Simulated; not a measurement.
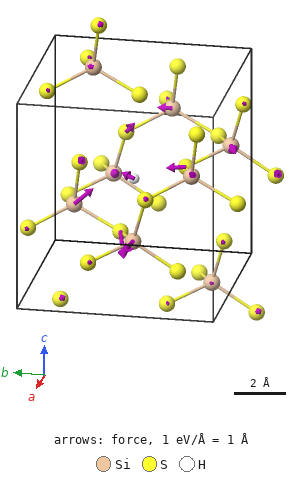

Starting geometry of a defect cell of composition Si$_{8}$HS$_{16}$ (cell charge −1) with the computed forces as purple arrows. The picture is a ball-and-stick view of the cell of the calculation (origin shifted), seen from a free direction.

Case: H interstitial, charge -1, atoms relaxed.

Method: DFT PBE, scalar-relativistic, plane waves, PAW. (plane-wave cutoff 420 eV; k-point mesh 2 × 2 × 2; occupations gaussian; smearing width 0.02 eV; mesh shifted by (0.5, 0.5, 0.5); no spin polarisation; atoms relaxed in a fixed cell; force threshold 0.02 eV/Å; at most 60 steps)

Is this structure relaxed? If not, where do the atoms go?

Answer. It isn't relaxed: the largest force vector, on an S atom, is 1.37 eV/Å. The final displacements follow the starting forces only in part (cosine between the two patterns 0.47). The H atom moves most: 0.73 Å roughly along [2 3 0]. By element the largest moves are H 0.73 Å, Si 0.53 Å, S 0.46 Å. The lattice vectors keep their values. Near-neighbour distances that change, for instance: H–Si 2.601 → 1.498 Å, S–Si 2.154 → 2.407 Å, S–Si 2.154 → 2.239 Å, S–Si 2.154 → 2.094 Å. New near contacts form: H–Si (2.60 → 1.50 Å). Among the angles between lasting bonds that change: S–Si–S 119.1° → 97.9°, S–Si–S 104.9° → 88.5°, S–Si–S 104.9° → 89.5°. The energy falls by 2.463 eV per cell of the calculation in 11 geometry steps. Largest force component: 1.3 eV/Å at the start, 0.0095 eV/Å at the end. Cost: 66 s on 4 threads of Intel(R) Xeon(R) Platinum 8259CL CPU @ 2.50GHz (Skylake/Cascade Lake), with other jobs on the host, peak memory 1.3 GiB.

Limits of the set-up: the periodic images lie only 8.0 Å apart, so the values are limited by the cell's size; the cell is charged, on a uniform background, and energies carry no finite-size correction.
